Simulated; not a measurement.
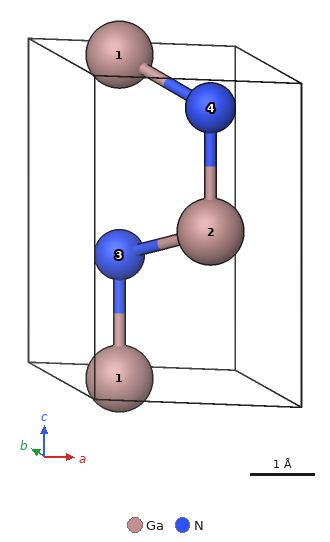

**Figure 1.** The structure as given in the input (ball-and-stick view of the cell of the calculation, seen slightly off an axis; atoms are numbered from 1 in the order of the input).

## GaN: band-structure calculation

The run: band-structure calculation of GaN (4 atoms in the cell). Method and program: DFT, PBE, plane waves, PAW, no spin polarisation.

The structure derives from an entry of the Crystallography Open Database. The geometry comes from this level: r2SCAN (a point of a series of strains). It belongs to a series of runs on one base structure; here: biaxial_xy strain +4.5%. Figures and captions count atoms from 1; the log counts them from 0 in places.

Output
```
scf.n_extra_bands = 5 over 18 filled bands (N_el = 36.0): the run solves 23 bands
Engine: dft, aarch64-unknown-linux-gnu
Pseudopotentials: kind: paw
Pseudopotential: Ga, paw, valence charge 13, recommended cutoff 420 eV (normal), Ga.paw
Pseudopotential: N, paw, valence charge 5, recommended cutoff 420 eV (normal), N.paw
Functional definition: PBE
  parameter kappa = 0.804
  parameter beta = 0.06672455060314922
  exchange = pbe_x(kappa = kappa, mu = beta*pi^2/3)
  correlation = pbe_c(beta = beta)
Crystal: 4 atoms, lattice volume = 49.634 Å³
Basis set: ecut = 420 eV, 977 PW (Γ), exchange–correlation on 48×48×72 points (8 copies of the dense FFT grid, shifted against one another)
Bands: 23, of which v1, the nominal top of the filled ones, is band 18 counted from 1 (17 counted from 0)
Symmetry: 12 space group operations
Space group: P63mc (ITA 186), of the structure as read, at distance tolerance 3.7e-5 Å
k-points: 76 of 864 (time reversal used)
Non-local potential: Ga, projectors of the file, l = 0: 2, l = 1: 2, l = 2: 3, l = 3: 1
Non-local potential: N, projectors of the file, l = 0: 2, l = 1: 2, l = 2: 1
PAW form: soft (Blöchl's): semilocal exchange-correlation on the pseudo side does not see the compensation charge
PAW one-centre angular grid: Ga, 590 points (default); XC on 64 Gauss nodes
PAW one-centre angular grid: N, 110 points (default); XC on 64 Gauss nodes
Initial density: superposition of atomic densities (neutral atoms: chi_scale 0, normalization atom), corrected by the library's trained network
Initial wavefunctions: pseudopotential atomic-orbital guess
Functional: x = pbe(κ = 0.804, μ = 0.2195149727645171), c = pbe(β = 0.06672455060314922)
SCF iter   1: F=—  HF=-8335.716780 eV  |F-HF|=—  |Δ(HF+E_count)|=         —  Δρ=1.05e-3  dr2=2.77e-4  ethr=1.77e-3  ⟨swp⟩=5.2  Hψ=7121  notcnv=0
preconditioner: auto → Resta (q_TF=auto, 2.586 Å⁻¹)  ε∞=4.6  [insulator: Δε(μ)=1.281 eV  Ē_g=16.635 eV  σ=0.020 eV  W_gap=1.00  n_scr=22 (ndim 8)  ℏωp=31.6 eV  f_vac=0.018  D(μ)=0.00/eV (n_scr^D=0)  ε∞_Penn≈4.6]
SCF iter   2: F=—  HF=-8335.717319 eV  |F-HF|=—  |Δ(HF+E_count)|=   5.39e-4  Δρ=4.98e-4  dr2=3.95e-5  ethr=7.68e-7  ⟨swp⟩=2.1  Hψ=3929  notcnv=0  defer=11
SCF iter   3: F=—  HF=-8335.717423 eV  |F-HF|=—  |Δ(HF+E_count)|=   1.04e-4  Δρ=1.89e-4  dr2=7.95e-6  ethr=1.10e-7  ⟨swp⟩=2.0  Hψ=2799  notcnv=0  defer=12
SCF iter   4: F=—  HF=-8335.717448 eV  |F-HF|=—  |Δ(HF+E_count)|=   2.58e-5  Δρ=5.70e-5  dr2=1.31e-6  ethr=2.21e-8  ⟨swp⟩=2.0  Hψ=3028  notcnv=0  defer=12
SCF iter   5: F=—  HF=-8335.717451 eV  |F-HF|=—  |Δ(HF+E_count)|=   2.47e-6  Δρ=2.69e-5  dr2=2.50e-7  ethr=3.63e-9  ⟨swp⟩=2.0  Hψ=3025  notcnv=0  defer=12
SCF iter   6: F=-8335.717451 eV  HF=-8335.717451 eV  |F-HF|=6.66e-9  |Δ(HF+E_count)|=   3.98e-7  Δρ=4.45e-6  dr2=9.30e-9  ethr=2.78e-10  ⟨swp⟩=10.2  Hψ=12110  notcnv=0
SCF 1 converged in 6 iterations: F = -8335.717451 eV  dr2 = 9.30e-9
  greatest PAW one-centre occupation: 0.995 electrons in one spin orbital (limit 2), on the Ga atom at site 1 (counted from 0), in its partial waves of l = 2
```

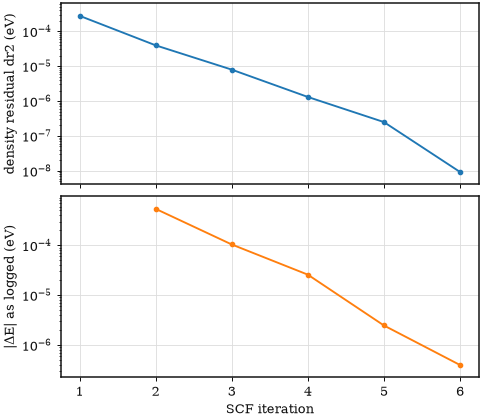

**Figure 2.** Convergence of the self-consistent field: density residual dr2 and size of the energy change against the SCF iteration. The residual falls at every step.

```
NSCF: frozen V_eff on 6 k-points
SCF converged after 6 iterations
Free energy (F): -8335.717451 eV
Harris-Foulkes:  -8335.717451 eV  (|F-HF|=6.66e-9)
Internal energy: -8335.717451 eV  (E = F + TS)
E sigma→0 (E₀):  -8335.717451 eV
Fermi energy:    9.230121 eV
--- Per-component energies (eV) ---
  E_band       = -49.124508
  E_kinetic    = 488.017175
  E_local      = -4035.938044  (includes V_loc(G=0)·N_el)
  E_nonlocal   = 948.495066
  E_hartree    = 1845.842633
  E_xc         = -255.249422
  E_vxc        = -265.146883  (∫ρ·V_xc dr)
  E_paw        = -4241.239576  (= ΣΔE_a)
  E_vpaw       = -876.236308  (= ΣTr[D̂ρ^β])
  E_aug_tail   = -0.000106  (compensation charges beyond the density's cutoff)
  E_ewald      = -3085.645177
  E_smearing   = -0.000000  (= −TS)
  E_closure    = 0.000000  (closes the sum)
  Σ components = -8335.717451   (vs F -8335.717451, Δ=0.00e0)
--- Forces (eV/Å), atoms counted from 1 ---
  atom   1  Ga     0.00000000     0.00000000    -0.02862916
  atom   2  Ga     0.00000000    -0.00000000    -0.02862916
  atom   3  N      0.00000000     0.00000000     0.02860950
  atom   4  N      0.00000000    -0.00000000     0.02860950
  max |Σ_I F_I| component: 3.93e-5 eV/Å
--- Stress (GPa, compression-positive) ---
      -11.790640       0.000000      -0.000000
        0.000000     -11.790640       0.000000
       -0.000000      -0.000000      -0.813222
  P = ⅓ Tr σ = -8.1315 GPa (-81.315 kbar)
--- Band table (eV; the first three rows and the last of 76) ---
  k-point 0: bands = ["-6.8162", "-6.1916", "-4.9454", "-4.9385", "-4.9385", "-4.8875", "-4.8875", "-4.7602", "-4.7602", "-4.6718", "-4.6718", "-3.2187", "2.1049", "7.3739", "7.3739", "8.4311", "8.4311", "8.5847", "9.8723", "11.7839", "17.5269", "17.5731", "17.5731"]
  k-point 1: bands = ["-6.7435", "-6.2005", "-4.9382", "-4.9382", "-4.9186", "-4.8936", "-4.8936", "-4.7514", "-4.7514", "-4.6752", "-4.6752", "-3.4843", "2.5524", "7.4416", "7.4416", "7.7392", "8.3574", "8.3574", "10.6202", "11.8729", "17.3111", "17.6027", "17.6027"]
  k-point 2: bands = ["-6.5604", "-6.2447", "-4.9346", "-4.9346", "-4.9085", "-4.9085", "-4.8062", "-4.7299", "-4.7299", "-4.6864", "-4.6864", "-4.0354", "3.6416", "6.4097", "7.6284", "7.6284", "8.1573", "8.1573", "11.5666", "12.0679", "16.8615", "17.3399", "17.7455"]
  k-point 75: bands = ["-6.0711", "-6.0711", "-4.8569", "-4.8569", "-4.8300", "-4.8300", "-4.7338", "-4.7338", "-4.7202", "-4.7202", "-3.0420", "-3.0420", "2.6138", "2.6138", "4.7256", "4.7256", "7.3575", "7.3575", "14.6765", "14.6765", "15.7664", "15.7664", "16.6016"]
```

File bands.tsv
```
# k_distance	band_0	band_1	band_2	band_3	band_4	band_5	band_6	band_7	band_8	band_9	band_10	band_11	band_12	band_13	band_14	band_15	band_16	band_17	band_18	band_19	band_20	band_21	band_22
# fermi_ev = 9.230121
# lock_threshold_ev = 1e-6
# [0, 0, 0] at k_distance = 0.000000
# [0.5, 0, 0] at k_distance = 1.090968
# [0.3333333333, 0.3333333333, 0] at k_distance = 1.720839
# [0, 0, 0.5] at k_distance = 3.118788
# [0.5, 0, 0.5] at k_distance = 4.209756
# [0.3333333333, 0.3333333333, 0.5] at k_distance = 4.839627
# levels_relative_to = fermi_ev
# free_energy_ev = -8335.717451
# largest_residual_norms_ev = 2.606e-4 7.165e-4 5.270e-4 5.870e-4 1.249e-3 5.437e-4 5.309e-4 5.979e-4 1.210e-3 5.922e-4 2.300e-4 6.488e-4 3.060e-4 4.642e-4 6.615e-4 6.915e-4 8.088e-4 1.028e-3 1.056e-3 1.110e-3 1.017e-3 7.713e-4 4.803e-4
0.000000	-16.046314	-15.421677	-14.175524	-14.168635	-14.168635	-14.117623	-14.117623	-13.990341	-13.990341	-13.901936	-13.901936	-12.448845	-7.125197	-1.856200	-1.856200	-0.799029	-0.799029	-0.645463	0.642177	2.553793	8.296751	8.342991	8.342991
1.090968	-15.435377	-15.331533	-14.124640	-14.121833	-14.046527	-13.998926	-13.975238	-13.971847	-13.919310	-13.882653	-12.774265	-12.180473	-6.752909	-5.639121	-4.551247	-3.374868	-2.665116	-1.638260	3.776698	4.288609	5.454459	7.283798	9.248296
1.720839	-15.353375	-15.353375	-14.173097	-14.015361	-14.015361	-14.003773	-13.994247	-13.994247	-13.953880	-13.903990	-12.275067	-12.275067	-5.787036	-5.787036	-5.562415	-3.425354	-3.425354	-3.070502	4.726015	6.254920	6.254920	7.262155	8.877221
3.118788	-15.594382	-15.594382	-14.154387	-14.154387	-14.154387	-14.154387	-13.935769	-13.935769	-13.935769	-13.935769	-13.754853	-13.754853	-4.228539	-4.228539	-1.340704	-1.340704	-1.340704	-1.340704	2.854470	2.854470	7.471293	7.471293	8.846320
4.209756	-15.325710	-15.325710	-14.132297	-14.132297	-14.040783	-14.040783	-13.959094	-13.959094	-13.911919	-13.911919	-12.524259	-12.524259	-6.934252	-6.934252	-2.580953	-2.580953	-2.278016	-2.278016	3.482398	3.482398	6.556684	6.556684	8.737292
4.839627	-15.301222	-15.301222	-14.087047	-14.087047	-14.060100	-14.060100	-13.963875	-13.963875	-13.950319	-13.950319	-12.272130	-12.272130	-6.616349	-6.616349	-4.504490	-4.504490	-1.872623	-1.872623	5.446429	5.446429	6.536266	6.536266	7.371500
```

File rho_z.tsv
```
# z_ang	rho[e/angstrom^3]
# format = dft-planar-average/11
# lattice	3.325118053	0.000000000	0.000000000
# lattice	-1.662559026	2.879636704	0.000000000
# lattice	0.000000000	0.000000000	5.183625529
# sites	4
# site	31	0.000000000	1.919757803	-0.019017568
# site	31	1.662559026	0.959878901	2.572795196
# site	7	0.000000000	1.919757803	1.962877141
# site	7	1.662559026	0.959878901	4.554689906
0.000000	2.008823e0
0.143990	1.543964e0
0.287979	8.812918e-1
0.431969	4.457009e-1
0.575958	2.530244e-1
0.719948	1.787255e-1
0.863938	1.536641e-1
1.007927	1.575791e-1
1.151917	1.860813e-1
1.295906	2.418000e-1
1.439896	3.292091e-1
1.583886	4.452967e-1
1.727875	5.665095e-1
1.871865	6.734033e-1
2.015854	7.838022e-1
2.159844	9.757672e-1
2.303834	1.365392e0
2.447823	1.865559e0
2.591813	2.008823e0
2.735802	1.543964e0
2.879792	8.812918e-1
3.023782	4.457009e-1
3.167771	2.530244e-1
3.311761	1.787255e-1
3.455750	1.536641e-1
3.599740	1.575791e-1
3.743730	1.860813e-1
3.887719	2.418000e-1
4.031709	3.292091e-1
4.175698	4.452967e-1
4.319688	5.665095e-1
4.463678	6.734033e-1
4.607667	7.838022e-1
4.751657	9.757672e-1
4.895646	1.365392e0
5.039636	1.865559e0
```

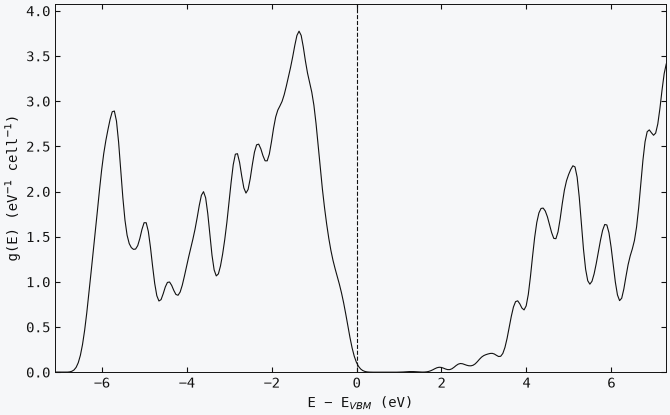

**Figure 3.** Density of states (the curve is built from the levels of the k mesh with Gaussians 0.3 eV wide, which also blur the band edges), with energies from the valence-band top. There is a gap of 1.29 eV on the k-point mesh. Small ripples come from the finite k-point mesh.

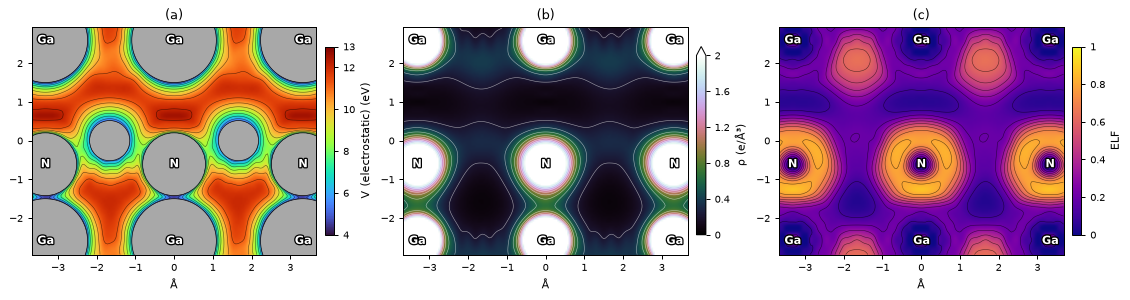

**Figure 4.** (a) electrostatic potential (local pseudopotential plus Hartree) felt by an electron; (b) valence electron density; (c) ELF on the (010) plane of the conventional cell. Grey discs, where drawn, cover atomic cores. Atoms in the plane: Ga and N. Ga–N (1.98 Å): ρ is about 0.71 e/Å³ halfway; the ELF is about 0.50 at the midpoint. Away from the nuclei the density in this plane falls to 0.05 e/Å³ at its lowest. Outside the cores the potential energy rises away from the atoms and is highest about 1.2 Å from the nearest atoms; outside the discs it spans about 8 eV, and its zero is arbitrary. The plotted fields are those of the smooth pseudo-waves, so they aren't physical inside the PAW spheres.

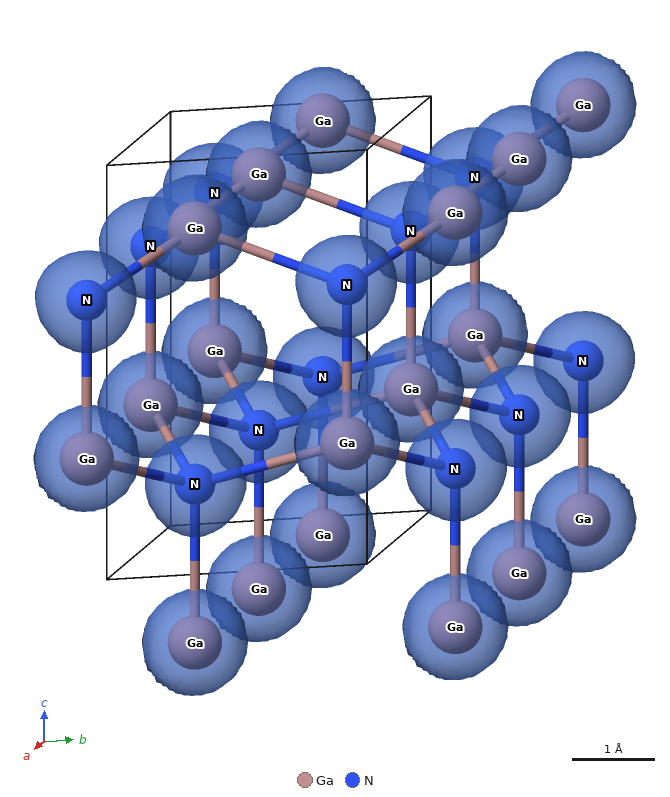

**Figure 5.** Isosurface of the valence pseudo-density at 1.5 e/Å³ (blue), seen slightly off an axis. Sticks mark near contacts. The outline is the cell set on symmetry axes. At this value the density breaks into separate islands; it holds about 60 % of the electrons treated as valence (semicore included). It is pinched off along the Ga–N (1.98 Å) contacts. On the grid the lowest density along these lines, outside the cores, is 0.67 e/Å³ (Ga–N, 1.98 Å).

The run was set up as follows.

Input
```yaml
crystal:
  lattice:
    - [3.3251180526, 0.0, 0.0]
    - [-1.6625590263, 2.8796367041, 0.0]
    - [0.0, 0.0, 5.1836255286]
  atoms:
    - { symbol: Ga, position: [0.3333333333, 0.6666666667, -0.0036687774] }
    - { symbol: Ga, position: [0.6666666667, 0.3333333333, 0.4963312226] }
    - { symbol: "N", position: [0.3333333333, 0.6666666667, 0.3786687774] }
    - { symbol: "N", position: [0.6666666667, 0.3333333333, 0.8786687774] }
kpoints:
  mp_grid: { grid: [12, 12, 6] }
  band_path:
    path:
      - [0.0, 0.0, 0.0]
      - [0.5, 0.0, 0.0]
      - [0.3333333333, 0.3333333333, 0.0]
      - [0.0, 0.0, 0.5]
      - [0.5, 0.0, 0.5]
      - [0.3333333333, 0.3333333333, 0.5]
    npoints: 1
hamiltonian:
  xc: pbe
scf:
  occupations: { method: fermi_dirac, width: 0.02 }
  n_extra_bands: 5
output:
  forces: true
  stress: true
  eigenvalues: true
  write_density: true
  write_potential: true
  elf: true
  volumetric_format: npy
```

Launched with:
```bash
dft run input.yaml --threads 4 --pin off --max-ram 5529MiB --backend cpu --events-out ev --progress --plain --runs-dir out
```

Key numbers

```csv
quantity,value
outcome,converged
space group (tolerance 0.01 Å),P6₃mc (186)
electrons treated,36
free energy,−8335.7175 eV
Fermi energy,9.230 eV
gap on the k-point mesh,1.29 eV
pressure,−8.13 GPa
largest force (length of the vector),0.029 eV/Å
hardware,"4 threads of Arm Neoverse V1, 24 GiB of memory available, shared host"
wall time,2.9 s (CPU time 11 s)
peak memory,0.42 GiB
```
